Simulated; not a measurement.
# GdBi: what the fields show

```
Bi Gd
1.0
     6.38830    0.00000    0.00000
     0.00000    6.38830    0.00000
     0.00000    0.00000    6.38830
Bi Gd
4 4
Direct
  0.50000 0.00000 0.00000
  0.00000 0.50000 0.00000
  0.00000 0.00000 0.50000
  0.50000 0.50000 0.50000
  0.00000 0.00000 0.00000
  0.50000 0.50000 0.00000
  0.50000 0.00000 0.50000
  0.00000 0.50000 0.50000
```

Space group Fm-3m; a structure from a database of computed crystals, not necessarily the ambient phase; spin-polarised.

All numbers below come from Kohn-Sham DFT of a periodic cell, r2SCAN, built-in PAW.

Core electrons are frozen (PAW), and the valence fields are smoothed inside the atomic spheres.

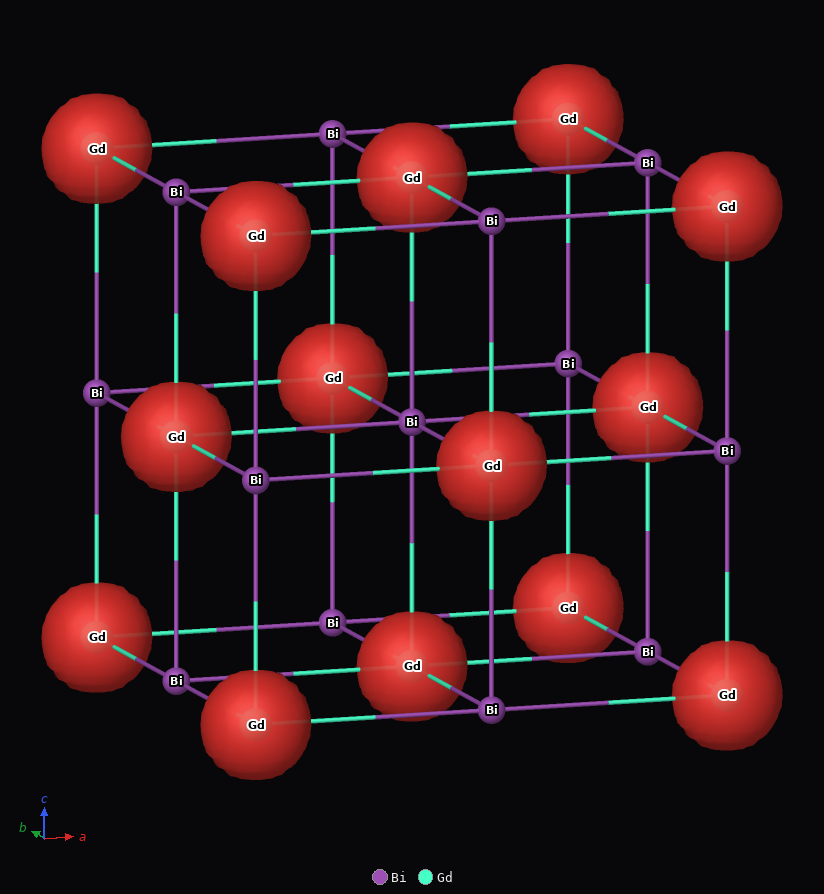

Figure 1. Isosurfaces of the spin density (up minus down) at +1 (red) and −1 e/Å³ (blue), seen slightly off an axis. Sticks mark near contacts.

**Describe the spin distribution.**

The spin density sits on Gd: +7.1 μB (×4) in one cell of 8 atoms, with smaller moments on Bi (up to −0.09 μB): parallel moments, as they must be, since the calculation's own cell holds one magnetic site. The cell of the calculation (2 atoms) carries 7.0 μB of net spin moment. Only one sign reaches the isovalue.

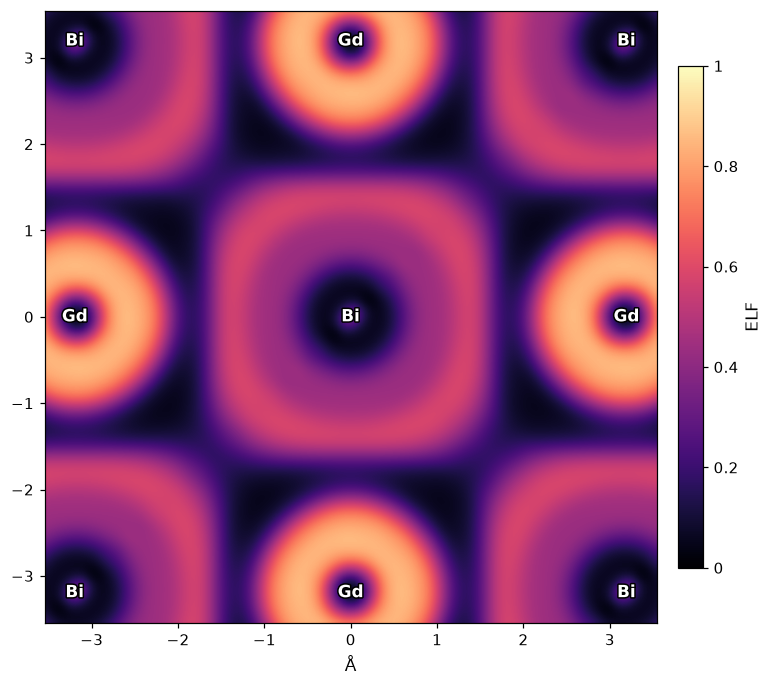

Figure 2. ELF on the (010) plane of the conventional cell.

**Interpret the plot.**

The section cuts through Bi and Gd sites.
Gd–Bi (3.19 Å): the ELF peaks at about 0.55 in the valence shell of Bi, 1.4 Å from its nucleus, and drops to about 0.20 between the two atoms; no shared electron pair shows on this line.
The features right at Gd lie inside the PAW spheres, where the map follows smoothed inner orbitals and isn't to be read closely.

**Does the calculation give a band gap?**

It has no gap at the Fermi level in this calculation.

Timing: the r2SCAN single point behind this (2 atoms in its input) took 8.3 s (wall time) on 2 threads of AMD EPYC 7R13 (Zen 3), with a peak memory of 0.65 GiB. Launch command: `dft run input.yaml --threads 2 --pin off --max-ram 5632MiB --backend cpu --events-out ev --progress --plain --runs-dir out`. The host was shared, so the time is rough. The program was a development build.
